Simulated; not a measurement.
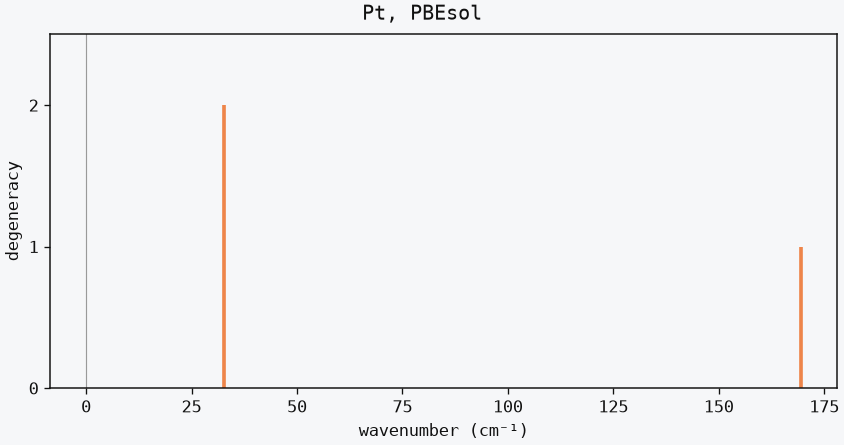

Zone-centre optical phonon frequencies (the three acoustic modes are left out) for Pt, space group P6_3/mmc (No. 194).

No frequency is imaginary, so the structure is stable to these displacements (zone-boundary modes weren't tested here). The highest mode lies at 169.6 cm⁻¹. The optical modes lie at 32.8 (×2), 169.6 cm⁻¹.

Method: harmonic phonon frequencies at the zone centre with atoms at rest in the given cell, without the long-range term of polar modes, the three translations left out, imaginary frequencies are negative; plane waves with PAW datasets, Γ-centred k mesh. Level: PBEsol, no spin polarisation.

- wave cutoff: 420 eV
- k mesh: 18×18×10
- occupations: Fermi–Dirac
- smearing width: 0.15 eV
- volume relative to the relaxed cell: 1.02
- phonon method: linear response

The given structure:
```
CELL_PARAMETERS angstrom
2.75490 0.00000 0.00000
-1.37745 2.38581 0.00000
0.00000 0.00000 4.70855
ATOMIC_POSITIONS crystal
Pt 0.66667 0.33333 0.75000
Pt 0.33333 0.66667 0.25000
```

Limits of the calculation: metal sensitive to the k mesh.

The PBEsol phonon run behind this took 60 s (wall time) on one thread of Intel Xeon Platinum 8488C (Sapphire Rapids), with a peak memory of 1.3 GiB. Launch command: `dft run input.yaml --threads 1 --pin off --max-ram 3072MiB --backend cpu --events-out ev --progress --plain --runs-dir out`. The host was shared with other jobs. The program was a development build.
